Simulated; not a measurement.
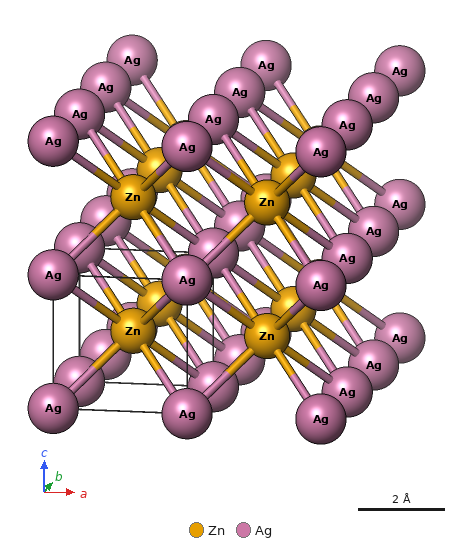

Reference structure: a symmetric starting cell of ZnAg (made from another compound by putting Zn in place of Cd). The picture is a ball-and-stick view of the cell of the calculation, repeated 2 × 3 × 2 with one cell outlined, seen slightly off an axis.

These are results of an electronic-structure code, DFT PBEsol, scalar-relativistic, plane waves, PAW, not measurements. (plane-wave cutoff 420 eV; k-point mesh 14 × 14 × 14; occupations gaussian; smearing width 0.1 eV; no spin polarisation)

The variant: All lengths are scaled by +2.0 % (volume +6.1 %), the atoms keeping their fractional coordinates. No relaxation follows. The starting cell wasn't computed here and needn't be at equilibrium, so the pressure needn't be due to the change alone.

Predict the response.

Answer. Near-neighbour distances before and after: Ag–Zn 2.752 → 2.807 Å. The space group stays Pm-3m (No. 221). The pressure is −9.9 GPa (not all of it need come from the change, since the unchanged cell can be under pressure at this level too). All forces vanish by symmetry.

Drawn alike, the variant:

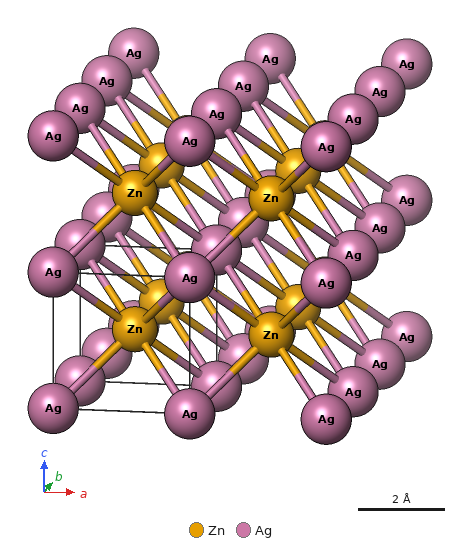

Timing: the PBEsol single point behind this (2 atoms in its input) needed 6.9 s of wall time on one thread (processor not recorded). The program was a development build.
